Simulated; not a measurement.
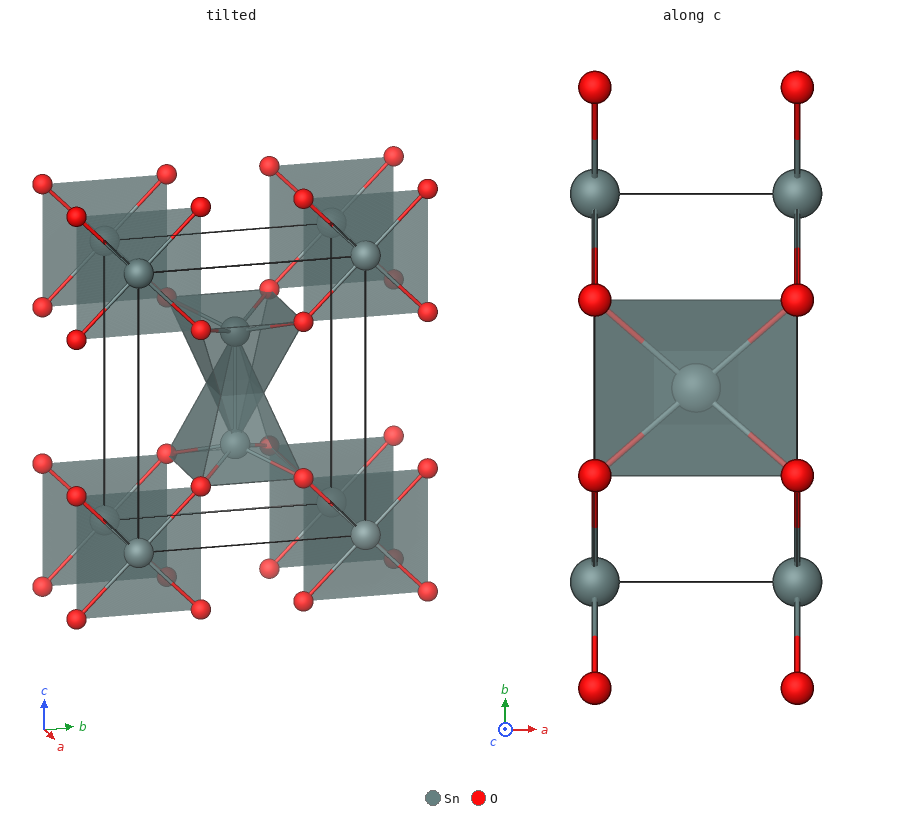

Shown here is a polyhedral view of the crystal, taken slightly off an axis and along the c axis. The frame is the conventional unit cell; atoms at its boundary are shown with their periodic copies. Some atoms of the next cells are drawn as well.

Sn$_{3}$O$_{4}$, space group Pmmm (No. 47), a = 3.049 Å, b = 5.845 Å, c = 7.196 Å, α = 90.00°, β = 90.00°, γ = 90.00°. The starting point was a structure listed in the Materials Project. Earlier steps of the study may have refined or changed the cell and positions. It was the input of a calculation with the program.

This one geometry was computed with an electronic-structure code (DFT, plane waves, PAW) at three levels of theory: PBE, LDA and r2SCAN.

Question: Which level gives the highest pressure at this volume, and what does that say about its equilibrium volume?

Answer: Highest: PBE (0.0 GPa), which points to the largest equilibrium volume. Lowest, with the smallest volume: LDA (-6.5 GPa). Levels within 0.5 GPa of each other can't be told apart.

Question: How does the band gap change with the level of theory?

Answer: All levels give a metal.

Question: Collect the results in a table.

Answer:
| level | cutoff (eV) | k-mesh of the run's cell | gap (eV) | pressure (GPa) |
| --- | --- | --- | --- | --- |
| PBE | 420 | 6×6×6 | metal | 0.0 |
| LDA | 420 | 6×6×6 | metal | -6.5 |
| r2SCAN | 500 | 6×6×6 | metal | -4.6 |

Gaps are taken on the k-mesh, the band path or extra points of each run.

Wall-clock times with 14 atoms in the input: LDA single point, 3.1 min; PBE single point, 3.2 min; r2SCAN single point, 5.2 min. They ran on 4 threads of Arm Neoverse V1. Launch command: `dft run input.yaml --threads 4 --pin off --max-ram 10240MiB --backend cpu --events-out ev --progress --plain --runs-dir out`. This isn't a like-for-like benchmark. The hosts were shared, so the times are rough. The program was a development build.
